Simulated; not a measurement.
## Geometry relaxation, with input and output: ZnO (part 5 of 5)

Continued. System: ZnO (30 atoms in the cell). Method: DFT PBE, scalar-relativistic, plane waves, PAW, spin-polarised; cutoff 420 eV, 1×1×6 k-mesh, Gaussian smearing of 0.05 eV, collinear spins. The structure derives from an entry of the Crystallography Open Database. It belongs to a series of runs on one base structure; here: wire along [0 0 1], 30 atoms a period.

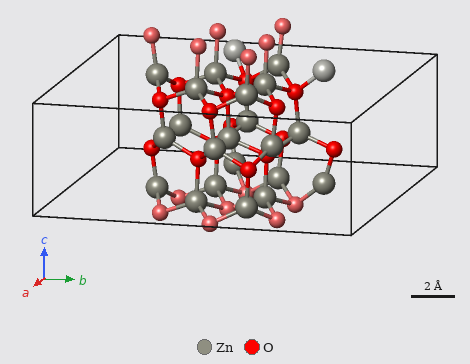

*The geometry at step 10 of the log (ball-and-stick view of the cell of the calculation, with the vacuum cut short, seen slightly off an axis; neighbours outside the cell are drawn fainter).*

## Input file
```yaml
crystal:
  lattice:
    - [17.2, 0.0, 0.0]
    - [0.0, 17.8, 0.0]
    - [0.0, 0.0, 5.2933196379]
  atoms:
    - { symbol: Zn, position: [0.4523329015, 0.3138493424, 0.4999697863], spin: 0.3 }
    - { symbol: Zn, position: [0.3569987044, 0.4734070489, 0.4999697863], spin: 0.3 }
    - { symbol: Zn, position: [0.6430012956, 0.3138493424, 0.4999697863], spin: 0.3 }
    - { symbol: Zn, position: [0.5476670985, 0.4734070489, 0.4999697863], spin: 0.3 }
    - { symbol: Zn, position: [0.4523329015, 0.6329647555, 0.4999697863], spin: 0.3 }
    - { symbol: Zn, position: [0.7383354927, 0.4734070489, 0.4999697863], spin: 0.3 }
    - { symbol: Zn, position: [0.6430012956, 0.6329647555, 0.4999697863], spin: 0.3 }
    - { symbol: Zn, position: [0.2616645073, 0.4202211467, 0.9999697863], spin: 0.3 }
    - { symbol: Zn, position: [0.5476670985, 0.2606634402, 0.9999697863], spin: 0.3 }
    - { symbol: Zn, position: [0.4523329015, 0.4202211467, 0.9999697863], spin: 0.3 }
    - { symbol: Zn, position: [0.3569987044, 0.5797788533, 0.9999697863], spin: 0.3 }
    - { symbol: Zn, position: [0.6430012956, 0.4202211467, 0.9999697863], spin: 0.3 }
    - { symbol: Zn, position: [0.5476670985, 0.5797788533, 0.9999697863], spin: 0.3 }
    - { symbol: Zn, position: [0.4523329015, 0.7393365598, 0.9999697863], spin: 0.3 }
    - { symbol: Zn, position: [0.7383354927, 0.5797788533, 0.9999697863], spin: 0.3 }
    - { symbol: O, position: [0.2616645073, 0.4202211467, 0.3790402137], spin: 0.3 }
    - { symbol: O, position: [0.5476670985, 0.2606634402, 0.3790402137], spin: 0.3 }
    - { symbol: O, position: [0.4523329015, 0.4202211467, 0.3790402137], spin: 0.3 }
    - { symbol: O, position: [0.3569987044, 0.5797788533, 0.3790402137], spin: 0.3 }
    - { symbol: O, position: [0.6430012956, 0.4202211467, 0.3790402137], spin: 0.3 }
    - { symbol: O, position: [0.5476670985, 0.5797788533, 0.3790402137], spin: 0.3 }
    - { symbol: O, position: [0.4523329015, 0.7393365598, 0.3790402137], spin: 0.3 }
    - { symbol: O, position: [0.7383354927, 0.5797788533, 0.3790402137], spin: 0.3 }
    - { symbol: O, position: [0.4523329015, 0.3138493424, 0.8790402137], spin: 0.3 }
    - { symbol: O, position: [0.3569987044, 0.4734070489, 0.8790402137], spin: 0.3 }
    - { symbol: O, position: [0.6430012956, 0.3138493424, 0.8790402137], spin: 0.3 }
    - { symbol: O, position: [0.5476670985, 0.4734070489, 0.8790402137], spin: 0.3 }
    - { symbol: O, position: [0.4523329015, 0.6329647555, 0.8790402137], spin: 0.3 }
    - { symbol: O, position: [0.7383354927, 0.4734070489, 0.8790402137], spin: 0.3 }
    - { symbol: O, position: [0.6430012956, 0.6329647555, 0.8790402137], spin: 0.3 }
basis:
  ecutwfc: 420
kpoints:
  mp_grid: { grid: [1, 1, 6] }
hamiltonian:
  xc: pbe
scf:
  occupations: { method: gaussian, width: 0.05 }
  lower_state_search: "off"
output:
  forces: true
  stress: true
  eigenvalues: true
  populations: true
  write_density: true
  write_potential: true
  elf: true
  volumetric_format: npy
magnetization:
  spin_polarized: true
relax:
  adjacent_minimum: "off"
  f_tol: 0.02
  max_steps: 45
  cell: { fix: [a, b, alpha, beta, gamma], stress_tol: 0.03 }
```

Launch command:
```bash
dft run input.yaml --threads 4 --pin off --max-ram 11264MiB --backend cpu --events-out ev --progress --plain --runs-dir out
```

## Results in brief

```tsv
quantity	value
outcome	converged
electrons treated	270
free energy	−58292.1274 eV
Fermi energy	−2.481 eV
gap on the k-point mesh	1.44 eV
net moment of the cell	0.00 μB
integrated absolute moment	0.00 μB
final volume	1662.77 Å³
largest force (length of the vector) at the end	0.005 eV/Å
hardware	4 threads of Intel Xeon (Granite Rapids), 32 GiB of memory available, shared host
wall time	8.9 min (CPU time 35 min)
peak memory	5.7 GiB
```

## Remarks

Warnings of the run: starting moments were lost or changed; the exchange-correlation potential is rough where the density is thin.
